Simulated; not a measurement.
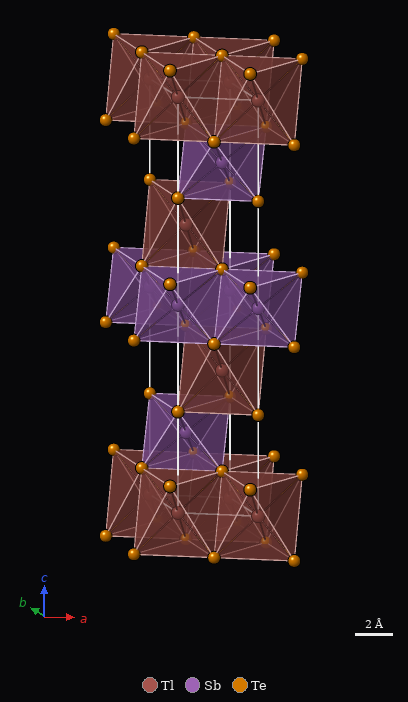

**Figure 1.** The structure as given in the input (polyhedral view of the cell 3 times as large as that of the calculation, set on its symmetry axes, seen slightly off an axis; polyhedra are completed across the faces of the cell).

TlSbTe$_{2}$: geometry relaxation (part 1 of 2)

- system: TlSbTe$_{2}$ (R-3m, 4 atoms in the cell)
- method: DFT PBE, scalar-relativistic, plane waves, PAW, no spin polarisation

The structure derives from an entry of the Crystallography Open Database.

The input
```yaml
crystal:
  lattice:
    - [2.2125, 1.2773874706, 7.7676666667]
    - [-2.2125, 1.2773874706, 7.7676666667]
    - [0.0, -2.5547749412, 7.7676666667]
  atoms:
    - { symbol: Tl, position: [0.0, 0.0, 0.0] }
    - { symbol: Sb, position: [0.5, 0.5, 0.5] }
    - { symbol: Te, position: [0.243, 0.243, 0.243] }
    - { symbol: Te, position: [0.757, 0.757, 0.757] }
basis:
  ecutwfc: 420
kpoints:
  mp_grid: { grid: [12, 12, 12] }
hamiltonian:
  xc: pbe
scf:
  occupations: { method: gaussian, width: 0.1 }
output:
  forces: true
  stress: true
  eigenvalues: true
  write_density: true
  write_potential: true
  elf: true
  volumetric_format: npy
relax:
  adjacent_minimum: "off"
  f_tol: 0.005
  max_steps: 80
  cell: { stress_tol: 0.05 }
```

Launched with:
```bash
dft run input.yaml --threads 2 --pin off --max-ram 5120MiB --backend cpu --events-out ev --progress --plain --runs-dir out
```

Log
```
basis.fft_grid_basis auto: the FFT boxes are laid along the combinations [[1, -1, 0], [0, 1, 0], [0, -1, 1]] of the cell's own vectors, 4.425, 8.177 and 4.425 Å long. The dense box has 30×60×30 points. Along the cell's own vectors, as sized, it would have 60×60×60, 4.00 times as many. Of the 12 symmetry operations that the crystal satisfies within crystal.symmetry.tolerance (time reversal apart; of a slab, those that keep its plane) the dense box along the cell's own vectors carries 12, and the one as laid loses 8 of those. basis.fft_grid_basis: typed keeps the cell's own vectors: state it where this run's energies or levels are differenced outside the engine with another run's, or held beside a run that keeps those vectors. Those combinations have planes normal to reciprocal vector 3, as the cell's own vectors have. Each planar average written beside output.write_density, output.write_potential has a row for each plane of the box: 30. The volumetric files lie along those combinations, not along the cell's own vectors: a cube or XSF file states them, and fields.json those of NumPy files.
Engine: dft, aarch64-unknown-linux-gnu
Pseudopotentials: kind: paw
Pseudopotential: Tl, paw, valence charge 13, recommended cutoff 420 eV (normal), Tl.paw
Pseudopotential: Sb, paw, valence charge 15, recommended cutoff 420 eV (normal), Sb.paw
Pseudopotential: Te, paw, valence charge 16, recommended cutoff 420 eV (normal), Te.paw
Functional definition: PBE
  parameter kappa = 0.804
  parameter beta = 0.06672455060314922
  exchange = pbe_x(kappa = kappa, mu = beta*pi^2/3)
  correlation = pbe_c(beta = beta)
Crystal: 4 atoms, lattice volume = 131.719 Å³
Basis set: ecut = 420 eV, 2587 PW (Γ), FFT grids on a1−a2, a2, −a2+a3, exchange–correlation on 60×120×60 points (8 copies of the dense FFT grid, shifted against one another)
Bands: 36, of which v1, the nominal top of the filled ones, is band 30 counted from 1 (29 counted from 0)
Symmetry: 12 space group operations
Space group: R-3m (ITA 166), of the structure as read, at distance tolerance 5.1e-5 Å
k-points: 189 of 1728
Non-local potential: Tl, projectors of the file, l = 0: 2, l = 1: 2, l = 2: 2, l = 3: 1
Non-local potential: Sb, projectors of the file, l = 0: 2, l = 1: 2, l = 2: 2, l = 3: 2
Non-local potential: Te, projectors of the file, l = 0: 2, l = 1: 2, l = 2: 2, l = 3: 2
PAW form: soft (Blöchl's): semilocal exchange-correlation on the pseudo side does not see the compensation charge
PAW one-centre angular grid: Tl, 590 points (default); XC on 64 Gauss nodes
PAW one-centre angular grid: Sb, 590 points (default); XC on 64 Gauss nodes
PAW one-centre angular grid: Te, 590 points (default); XC on 64 Gauss nodes
Initial density: superposition of atomic densities (neutral atoms: chi_scale 0, normalization atom), corrected by the library's trained network
Initial wavefunctions: pseudopotential atomic-orbital guess
Functional: x = pbe(κ = 0.804, μ = 0.2195149727645171), c = pbe(β = 0.06672455060314922)
SCF iter   1: F=—  HF=-31889.421682 eV  |F-HF|=—  |Δ(HF+E_count)|=         —  Δρ=7.81e-4  dr2=1.50e-3  ethr=1.77e-3  ⟨swp⟩=7.7  Hψ=29404  notcnv=0
preconditioner: auto → Resta (q_TF=auto, 2.393 Å⁻¹)  ε∞=4.1  [insulator: Δε(μ)=0.212 eV  Ē_g=10.041 eV  σ=0.100 eV  W_gap=0.61  n_scr=28 (ndim 8)  ℏωp=17.7 eV  f_vac=0.019  D(μ)=0.02/eV (n_scr^D=0)  ε∞_Penn≈4.1]
SCF iter   2: F=—  HF=-31889.418315 eV  |F-HF|=—  |Δ(HF+E_count)|=   3.37e-3  Δρ=4.63e-4  dr2=2.59e-4  ethr=2.50e-6  ⟨swp⟩=2.5  Hψ=14269  notcnv=0
SCF iter   3: F=—  HF=-31889.418456 eV  |F-HF|=—  |Δ(HF+E_count)|=   1.42e-4  Δρ=2.09e-4  dr2=5.38e-5  ethr=4.31e-7  ⟨swp⟩=2.0  Hψ=10337  notcnv=0
SCF iter   4: F=—  HF=-31889.418528 eV  |F-HF|=—  |Δ(HF+E_count)|=   7.15e-5  Δρ=7.05e-5  dr2=1.02e-5  ethr=8.96e-8  ⟨swp⟩=2.0  Hψ=8776  notcnv=0
SCF iter   5: F=—  HF=-31889.418540 eV  |F-HF|=—  |Δ(HF+E_count)|=   1.24e-5  Δρ=2.18e-5  dr2=7.47e-7  ethr=1.70e-8  ⟨swp⟩=2.0  Hψ=9277  notcnv=0
SCF iter   6: F=-31889.418541 eV  HF=-31889.418541 eV  |F-HF|=3.17e-8  |Δ(HF+E_count)|=   7.54e-7  Δρ=5.41e-6  dr2=5.70e-8  ethr=1.67e-10  ⟨swp⟩=12.3  Hψ=55121  notcnv=0
SCF 1 converged in 6 iterations: F = -31889.418541 eV  dr2 = 5.70e-8
  greatest PAW one-centre occupation: 0.998 electrons in one spin orbital (limit 2), on the Te atom at site 3 (counted from 0), in its partial waves of l = 2
relax step   1: F+E_penalty+E_count = -31889.41854122 eV  Δ(F+E_penalty+E_count) = +0.000e0 eV  max|allowed force component| = 2.951e-1 eV/Å  Δτ_max = 0.0000 Å  P = +1.413 GPa  Ω = 131.719 Å³  (6 SCF iters, dr2 threshold 1.00e-7 eV, accepted)
Crystal: 4 atoms, lattice volume = 137.620 Å³
Basis set: ecut = 420 eV, 2707 PW (Γ), FFT grids on a1−a2, a2, −a2+a3, exchange–correlation on 60×120×60 points (8 copies of the dense FFT grid, shifted against one another)
Initial density: handed on by an earlier stage of this run
Initial wavefunctions: those handed on with the density
iter 1 solved again at ethr=2.53e-5 eV; its pass at ethr=3.10e-3 eV (dr2=1.52e-2 eV) is discarded
SCF iter   1: F=—  HF=-31889.473897 eV  |F-HF|=—  |Δ(HF+E_count)|=         —  Δρ=2.11e-3  dr2=1.56e-2  ethr=2.53e-5  ⟨swp⟩=2.0  Hψ=37678  notcnv=0
preconditioner: auto → Resta (q_TF=auto, 2.376 Å⁻¹)  ε∞=4.1  [insulator: Δε(μ)=0.102 eV  Ē_g=9.914 eV  σ=0.100 eV  W_gap=0.53  n_scr=28 (ndim 8)  ℏωp=17.3 eV  f_vac=0.033  D(μ)=0.01/eV (n_scr^D=0)  ε∞_Penn≈4.1]
SCF iter   2: F=—  HF=-31889.470772 eV  |F-HF|=—  |Δ(HF+E_count)|=   3.12e-3  Δρ=1.11e-3  dr2=2.99e-3  ethr=2.53e-5  ⟨swp⟩=1.9  Hψ=7112  notcnv=0
SCF iter   3: F=—  HF=-31889.470190 eV  |F-HF|=—  |Δ(HF+E_count)|=   5.82e-4  Δρ=2.38e-4  dr2=8.95e-5  ethr=4.98e-6  ⟨swp⟩=2.1  Hψ=8351  notcnv=0
SCF iter   4: F=—  HF=-31889.470226 eV  |F-HF|=—  |Δ(HF+E_count)|=   3.58e-5  Δρ=6.92e-5  dr2=9.62e-6  ethr=1.49e-7  ⟨swp⟩=2.1  Hψ=9492  notcnv=0
SCF iter   5: F=—  HF=-31889.470232 eV  |F-HF|=—  |Δ(HF+E_count)|=   6.04e-6  Δρ=1.99e-5  dr2=1.07e-6  ethr=1.60e-8  ⟨swp⟩=2.4  Hψ=11045  notcnv=0
SCF iter   6: F=-31889.470233 eV  HF=-31889.470232 eV  |F-HF|=7.28e-8  |Δ(HF+E_count)|=   6.54e-7  Δρ=6.29e-6  dr2=8.23e-8  ethr=6.67e-10  ⟨swp⟩=12.4  Hψ=55468  notcnv=0
SCF 2 converged in 6 iterations: F = -31889.470233 eV  dr2 = 8.23e-8
relax step   2: F+E_penalty+E_count = -31889.47023251 eV  Δ(F+E_penalty+E_count) = -5.169e-2 eV  max|allowed force component| = 3.206e-2 eV/Å  Δτ_max = 0.0871 Å  P = +0.345 GPa  Ω = 137.620 Å³  energy of the carried Pulay correction = -1.054e-3 eV  (6 SCF iters, dr2 threshold 4.00e-7 eV, accepted)
Crystal: 4 atoms, lattice volume = 139.303 Å³
Basis set: ecut = 420 eV, 2727 PW (Γ), FFT grids on a1−a2, a2, −a2+a3, exchange–correlation on 60×120×60 points (8 copies of the dense FFT grid, shifted against one another)
iter 1 solved again at ethr=2.19e-6 eV; its pass at ethr=3.10e-3 eV (dr2=1.31e-3 eV) is discarded
SCF iter   1: F=—  HF=-31889.474229 eV  |F-HF|=—  |Δ(HF+E_count)|=         —  Δρ=3.80e-4  dr2=1.33e-3  ethr=2.19e-6  ⟨swp⟩=2.0  Hψ=38528  notcnv=0
preconditioner: auto → Resta (q_TF=auto, 2.371 Å⁻¹)  ε∞=4.0  [insulator: Δε(μ)=0.135 eV  Ē_g=9.883 eV  σ=0.100 eV  W_gap=0.66  n_scr=28 (ndim 8)  ℏωp=17.2 eV  f_vac=0.033  D(μ)=0.01/eV (n_scr^D=0)  ε∞_Penn≈4.0]
SCF iter   2: F=—  HF=-31889.473987 eV  |F-HF|=—  |Δ(HF+E_count)|=   2.42e-4  Δρ=2.07e-4  dr2=1.86e-4  ethr=2.19e-6  ⟨swp⟩=2.0  Hψ=7492  notcnv=0
SCF iter   3: F=—  HF=-31889.473962 eV  |F-HF|=—  |Δ(HF+E_count)|=   2.53e-5  Δρ=7.85e-5  dr2=1.94e-5  ethr=3.10e-7  ⟨swp⟩=2.0  Hψ=7959  notcnv=0
SCF iter   4: F=—  HF=-31889.473964 eV  |F-HF|=—  |Δ(HF+E_count)|=   2.22e-6  Δρ=2.68e-5  dr2=1.94e-6  ethr=3.23e-8  ⟨swp⟩=2.0  Hψ=8770  notcnv=0
SCF iter   5: F=-31889.473965 eV  HF=-31889.473965 eV  |F-HF|=5.74e-8  |Δ(HF+E_count)|=   1.01e-6  Δρ=7.77e-6  dr2=1.19e-7  ethr=6.67e-10  ⟨swp⟩=12.4  Hψ=56432  notcnv=0
SCF 3 converged in 5 iterations: F = -31889.473965 eV  dr2 = 1.19e-7
relax step   3: F+E_penalty+E_count = -31889.47396511 eV  Δ(F+E_penalty+E_count) = -3.733e-3 eV  max|allowed force component| = 5.231e-2 eV/Å  Δτ_max = 0.0041 Å  P = -0.135 GPa  Ω = 139.303 Å³  energy of the carried Pulay correction = -1.344e-3 eV  (5 SCF iters, dr2 threshold 4.00e-7 eV, accepted)
Crystal: 4 atoms, lattice volume = 139.350 Å³
iter 1 solved again at ethr=2.40e-7 eV; its pass at ethr=3.10e-3 eV (dr2=1.44e-4 eV) is discarded
SCF iter   1: F=—  HF=-31889.475584 eV  |F-HF|=—  |Δ(HF+E_count)|=         —  Δρ=2.46e-4  dr2=1.45e-4  ethr=2.40e-7  ⟨swp⟩=2.6  Hψ=38410  notcnv=0
preconditioner: auto → Resta (q_TF=auto, 2.371 Å⁻¹)  ε∞=4.0  [insulator: Δε(μ)=0.162 eV  Ē_g=9.892 eV  σ=0.100 eV  W_gap=0.75  n_scr=28 (ndim 8)  ℏωp=17.2 eV  f_vac=0.032  D(μ)=0.01/eV (n_scr^D=0)  ε∞_Penn≈4.0]
SCF iter   2: F=—  HF=-31889.475564 eV  |F-HF|=—  |Δ(HF+E_count)|=   1.98e-5  Δρ=1.28e-4  dr2=3.36e-5  ethr=2.40e-7  ⟨swp⟩=1.3  Hψ=6880  notcnv=0
SCF iter   3: F=—  HF=-31889.475562 eV  |F-HF|=—  |Δ(HF+E_count)|=   2.66e-6  Δρ=2.71e-5  dr2=1.32e-6  ethr=5.61e-8  ⟨swp⟩=2.6  Hψ=11675  notcnv=0
SCF iter   4: F=—  HF=-31889.475562 eV  |F-HF|=—  |Δ(HF+E_count)|=   6.46e-7  Δρ=9.33e-6  dr2=2.82e-7  ethr=2.85e-10  ⟨swp⟩=12.2  Hψ=54142  notcnv=0
SCF iter   5: F=-31889.475562 eV  HF=-31889.475562 eV  |F-HF|=8.92e-9  |Δ(HF+E_count)|=   4.85e-8  Δρ=2.92e-6  dr2=2.81e-8  ethr=2.85e-10  ⟨swp⟩=9.7  Hψ=43794  notcnv=0
SCF 4 converged in 5 iterations: F = -31889.475562 eV  dr2 = 2.81e-8
relax step   4: F+E_penalty+E_count = -31889.47556222 eV  Δ(F+E_penalty+E_count) = -1.597e-3 eV  max|allowed force component| = 2.284e-2 eV/Å  Δτ_max = 0.0086 Å  P = -0.067 GPa  Ω = 139.350 Å³  energy of the carried Pulay correction = -1.352e-3 eV  (5 SCF iters, dr2 threshold 1.71e-7 eV, accepted)
Crystal: 4 atoms, lattice volume = 139.330 Å³
Basis set: ecut = 420 eV, 2739 PW (Γ), FFT grids on a1−a2, a2, −a2+a3, exchange–correlation on 60×120×60 points (8 copies of the dense FFT grid, shifted against one another)
iter 1 solved again at ethr=2.97e-7 eV; its pass at ethr=3.10e-3 eV (dr2=1.78e-4 eV) is discarded
SCF iter   1: F=—  HF=-31889.475999 eV  |F-HF|=—  |Δ(HF+E_count)|=         —  Δρ=1.97e-4  dr2=9.15e-5  ethr=2.97e-7  ⟨swp⟩=3.0  Hψ=36579  notcnv=0
preconditioner: auto → Resta (q_TF=auto, 2.371 Å⁻¹)  ε∞=4.0  [insulator: Δε(μ)=0.182 eV  Ē_g=9.897 eV  σ=0.100 eV  W_gap=0.80  n_scr=30 (ndim 8)  ℏωp=17.2 eV  f_vac=0.032  D(μ)=0.01/eV (n_scr^D=0)  ε∞_Penn≈4.0]
SCF iter   2: F=—  HF=-31889.475989 eV  |F-HF|=—  |Δ(HF+E_count)|=   9.84e-6  Δρ=1.02e-4  dr2=2.14e-5  ethr=1.52e-7  ⟨swp⟩=1.3  Hψ=6870  notcnv=0
SCF iter   3: F=—  HF=-31889.475987 eV  |F-HF|=—  |Δ(HF+E_count)|=   2.38e-6  Δρ=2.10e-5  dr2=9.45e-7  ethr=3.56e-8  ⟨swp⟩=2.8  Hψ=11250  notcnv=0
SCF iter   4: F=—  HF=-31889.475987 eV  |F-HF|=—  |Δ(HF+E_count)|=   4.45e-7  Δρ=6.18e-6  dr2=1.22e-7  ethr=1.57e-9  ⟨swp⟩=2.0  Hψ=8544  notcnv=0
SCF iter   5: F=-31889.475987 eV  HF=-31889.475987 eV  |F-HF|=5.67e-9  |Δ(HF+E_count)|=   5.66e-8  Δρ=2.38e-6  dr2=1.90e-8  ethr=5.43e-11  ⟨swp⟩=11.0  Hψ=48049  notcnv=0
SCF 5 converged in 5 iterations: F = -31889.475987 eV  dr2 = 1.90e-8
relax step   5: F+E_penalty+E_count = -31889.47598736 eV  Δ(F+E_penalty+E_count) = -4.251e-4 eV  max|allowed force component| = 1.064e-3 eV/Å  Δτ_max = 0.0067 Å  P = +0.002 GPa  Ω = 139.330 Å³  energy of the carried Pulay correction = -1.349e-3 eV  (5 SCF iters, dr2 threshold 3.26e-8 eV, accepted)
Basis set: ecut = 420 eV, 2739 PW (Γ), FFT grids on a1−a2, a2, −a2+a3, exchange–correlation on 64×120×64 points (8 copies of the dense FFT grid, shifted against one another)
Initial wavefunctions: pseudopotential atomic-orbital guess (no wavefunctions were taken with the density)
iter 1 solved again at ethr=2.58e-7 eV; its pass at ethr=3.10e-3 eV (dr2=1.55e-4 eV) is discarded
SCF iter   1: F=—  HF=-31889.475501 eV  |F-HF|=—  |Δ(HF+E_count)|=         —  Δρ=2.48e-4  dr2=2.81e-6  ethr=2.58e-7  ⟨swp⟩=3.1  Hψ=47555  notcnv=0
preconditioner: auto → Resta (q_TF=auto, 2.371 Å⁻¹)  ε∞=4.0  [insulator: Δε(μ)=0.183 eV  Ē_g=9.899 eV  σ=0.100 eV  W_gap=0.80  n_scr=30 (ndim 8)  ℏωp=17.2 eV  f_vac=0.032  D(μ)=0.01/eV (n_scr^D=0)  ε∞_Penn≈4.0]
SCF iter   2: F=—  HF=-31889.476809 eV  |F-HF|=—  |Δ(HF+E_count)|=   1.31e-3  Δρ=1.25e-4  dr2=6.26e-7  ethr=4.68e-9  ⟨swp⟩=2.7  Hψ=11878  notcnv=0
SCF iter   3: F=—  HF=-31889.477245 eV  |F-HF|=—  |Δ(HF+E_count)|=   4.36e-4  Δρ=1.66e-5  dr2=2.75e-8  ethr=1.04e-9  ⟨swp⟩=2.0  Hψ=9559  notcnv=0
SCF iter   4: F=—  HF=-31889.477252 eV  |F-HF|=—  |Δ(HF+E_count)|=   7.48e-6  Δρ=1.78e-6  dr2=1.69e-9  ethr=4.59e-11  ⟨swp⟩=2.0  Hψ=8401  notcnv=0
SCF iter   5: F=—  HF=-31889.477252 eV  |F-HF|=—  |Δ(HF+E_count)|=   5.72e-8  Δρ=3.80e-7  dr2=2.32e-10  ethr=2.82e-12  ⟨swp⟩=3.0  Hψ=12010  notcnv=0
SCF iter   6: F=-31889.477252 eV  HF=-31889.477252 eV  |F-HF|=6.55e-11  |Δ(HF+E_count)|=   1.63e-9  Δρ=1.07e-7  dr2=2.93e-11  ethr=1.00e-12  ⟨swp⟩=8.4  Hψ=36047  notcnv=0
SCF 6 converged in 6 iterations: F = -31889.477252 eV  dr2 = 2.93e-11
relax step   6: F+E_penalty+E_count = -31889.47725214 eV  Δ(F+E_penalty+E_count) = -1.265e-3 eV  max|allowed force component| = 1.014e-3 eV/Å  Δτ_max = 0.0000 Å  P = -0.003 GPa  Ω = 139.330 Å³  stress off target by 4.25e-3 GPa  SCF on the basis re-selected at this cell (its energy is not comparable with the rows above)  (6 SCF iters)
```

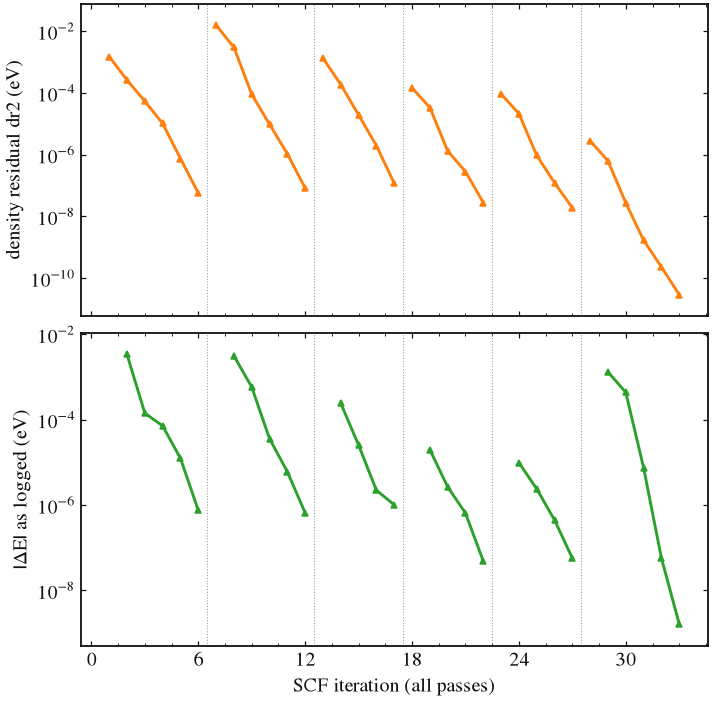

**Figure 2.** Convergence of the self-consistent field: density residual dr2 and size of the energy change against the SCF iteration. The dotted lines part the SCF passes of the relaxation: geometry steps, rejected trials and re-solves on a re-selected basis. The 6 passes take 5 to 6 iterations each, 33 in all.

Timing: the PBE cell relaxation behind this (4 atoms in its input) took 3.5 min of wall time on 2 threads of Arm Neoverse V1, with a peak memory of 0.92 GiB. The host was shared, and the program was a development build.
